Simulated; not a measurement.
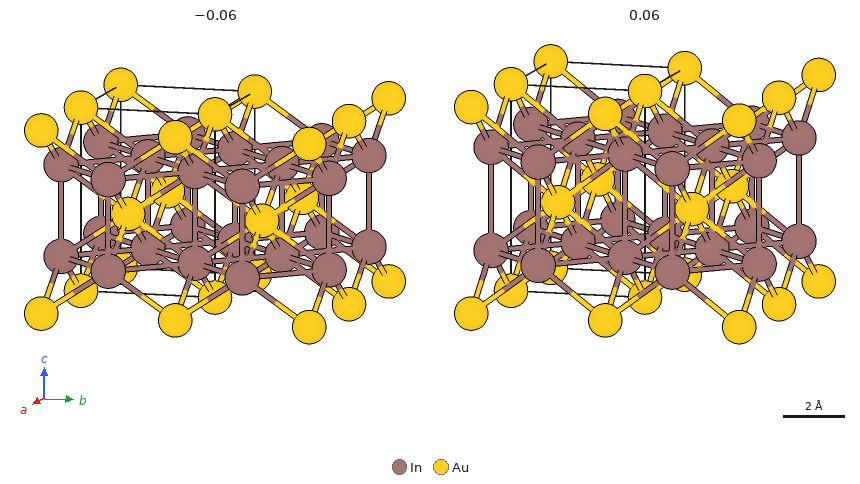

A crystal of In2Au (set up in Fm-3m), under strain along c alone (the other axes held, atoms fixed by symmetry), with energies (extrapolated to zero smearing) counted from the relaxed crystal, which is the row at zero; the cubic crystal is set up in a tetragonal cell with a = a(cubic)/√2 and c = a(cubic). The picture shows the first and the last member. The picture is a ball-and-stick view of the cell of the calculation, repeated 2 × 2 × 1 with one cell outlined, seen slightly off an axis.

Computed with an electronic-structure code: DFT r2SCAN, scalar-relativistic, plane waves, PAW. (plane-wave cutoff 500 eV; k-point mesh 8 × 8 × 6; occupations gaussian; smearing width 0.1 eV; no spin polarisation)

```csv
strain,energy (meV/atom),a (Å),c (Å)
−0.06,32.33,4.645,6.175
−0.04,?,?,?
−0.02,3.30,4.645,6.438
0.0,0.00,4.645,6.570
0.02,3.71,4.645,6.701
0.04,13.18,4.645,6.832
0.06,26.52,4.645,6.964
```

Estimate the missing row from the others, and compare with the calculation.

Answer. A parabola through three neighbouring rows (−0.06, −0.02, 0.0) gives, with Lagrange weights, (0.3333)(32.33) + (1.0000)(3.30) + (−0.3333)(0.00) = 14.08 meV/atom. The calculation gives 13.80 meV/atom (a = 4.645 Å, c = 6.307 Å). The estimate is 0.28 meV/atom too high. From the first member to the last: In–In 3.088 → 3.482 Å, Au–In 2.789 → 2.903 Å.

The whole series:

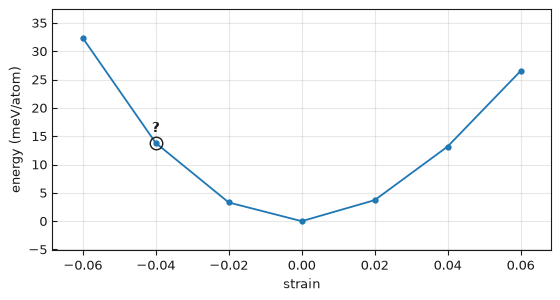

Each member starts from this one structure; whether another phase lies lower wasn't checked.

Time and hardware: 7 of the runs behind this (r2SCAN single point; inputs of 6 atoms) took 58 to 74 s of wall time each (median 68 s), on one thread of Arm Neoverse V1. Launch command: `dft run input.yaml --threads 1 --pin off --max-ram 2560MiB --backend cpu --events-out ev --progress --plain --runs-dir out`. The hosts were shared, and the program was a development build.
